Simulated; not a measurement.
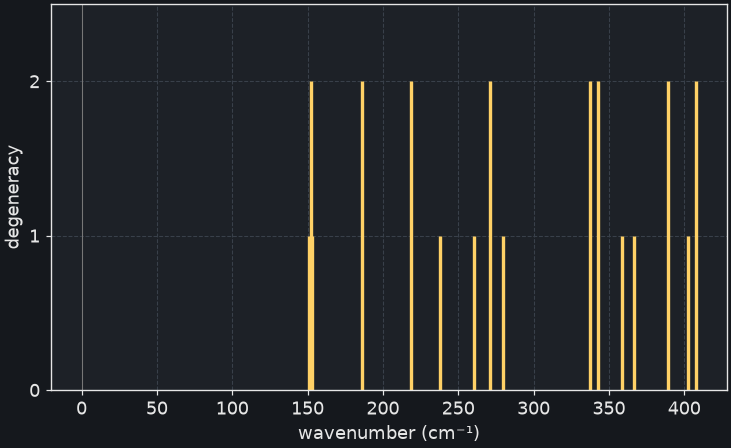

Zone-centre optical phonon frequencies (the three acoustic modes are left out) for Si₂W, space group P6_222 (No. 180).

No frequency is imaginary, so the structure is stable to these displacements (zone-boundary modes weren't tested here). The highest mode lies at 408.1 cm⁻¹ (without the field of polar modes).

How it was computed, with an electronic-structure code: harmonic phonon frequencies at the zone centre with atoms at rest in the given cell, without the long-range term of polar modes, the three translations left out, imaginary frequencies are negative; plane waves with PAW datasets, Γ-centred k mesh. Level: PBE, no spin polarisation.

```
       setting            value
   wave cutoff           420 eV
        k mesh          12×12×6
   occupations         Gaussian
smearing width           0.1 eV
      pressure            0 GPa
 phonon method  linear response
```

Structure:
```
CELL_PARAMETERS angstrom
4.61413 0.00000 0.00000
-2.30707 3.99596 0.00000
0.00000 0.00000 6.64601
ATOMIC_POSITIONS crystal
Si 0.83634 0.67269 0.50000
Si 0.16366 0.83634 0.83333
Si 0.67269 0.83634 0.16667
Si 0.16366 0.32731 0.50000
Si 0.83634 0.16366 0.83333
Si 0.32731 0.16366 0.16667
W 0.00000 0.50000 0.16667
W 0.50000 0.50000 0.83333
W 0.50000 0.00000 0.50000
```

Limits of the calculation: a crossing between the sampled k points may be missed.

Input file:
```
crystal:
  lattice:
    - [4.6141329408, 2.9e-09, 0.0]
    - [-2.3070664729, 3.9959563417, 0.0]
    - [0.0, 0.0, 6.6460051788]
  atoms:
    - { symbol: Si, position: [0.8363448349, 0.6726896697, 0.5] }
    - { symbol: Si, position: [0.1636551651, 0.8363448349, 0.8333333333] }
    - { symbol: Si, position: [0.6726896697, 0.8363448349, 0.1666666667] }
    - { symbol: Si, position: [0.1636551651, 0.3273103303, 0.5] }
    - { symbol: Si, position: [0.8363448349, 0.1636551651, 0.8333333333] }
    - { symbol: Si, position: [0.3273103303, 0.1636551651, 0.1666666667] }
    - { symbol: W, position: [0.0, 0.5, 0.1666666667] }
    - { symbol: W, position: [0.5, 0.5, 0.8333333333] }
    - { symbol: W, position: [0.5, 0.0, 0.5] }
basis:
  ecutwfc: 420
kpoints:
  mp_grid: { grid: [12, 12, 6] }
hamiltonian:
  xc: pbe
scf:
  occupations: { method: gaussian, width: 0.1 }
output:
  eigenvalues: true
phonons:
  method: dfpt
  eigenvectors: true
```

Command:
```bash
dft run input.yaml --threads 1 --pin off --max-ram 2560MiB --backend cpu --events-out ev --progress --plain --runs-dir out
```

Run time: the PBE phonon run behind this took 17 min (wall time) on one thread of AMD EPYC 9R45 (Zen 5), with a peak memory of 2.4 GiB. The host was shared, and the program was a development build.
